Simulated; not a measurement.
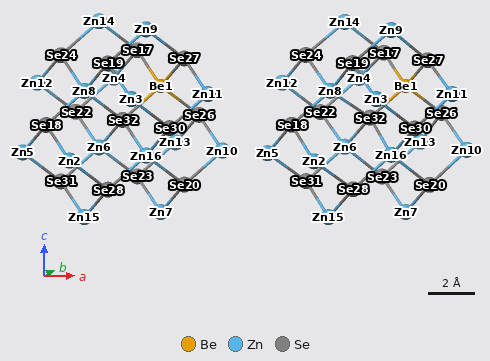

Two geometries of a defect cell of composition BeZn15Se16, drawn at one scale. One is the start of a relaxation, the other its converged end. Style: ball-and-stick. Shown: the atoms within 5.0 Å of the atom that moves most (axes of the conventional cell (2 times the calculation's cell) (origin shifted)), from a free direction. Lengths and directions refer to the drawn axes.

Computed with DFT PBEsol, scalar-relativistic, plane waves, PAW. Set-up: plane-wave cutoff 420 eV; k-point mesh 2 × 2 × 2; occupations gaussian; smearing width 0.02 eV; mesh shifted by (0.5, 0.5, 0.5); no spin polarisation; atoms relaxed in a fixed cell; force threshold 0.03 eV/Å; at most 40 steps.

**Which one is relaxed?**

The right one is the relaxed one. The largest moves, 0.16 Å, are those of Se17, Se26, Se27 and Se32. Se32 goes along [1 1 1]. By element the largest moves are Se 0.16 Å, Zn 0.04 Å. Be stays in place. The cell stays as it was. Among the contacts that change: Be1–Se17 2.439 → 2.274 Å, Zn10–Se26 2.439 → 2.463 Å, Zn12–Se22 2.439 → 2.452 Å, Zn10–Se20 2.439 → 2.444 Å. Bond angles that change, for instance: Se28–Zn16–Se32 109.5° → 112.9°, Zn6–Se32–Zn8 109.5° → 106.3°, Be1–Se32–Zn6 109.5° → 112.4°. Over 2 geometry steps the energy falls by 0.378 eV per cell of the calculation. The largest force component goes from 0.61 to 0.011 eV/Å. The run took 39 s on 8 threads of Arm Neoverse V1, with other jobs on the host, peak memory 2.2 GiB.
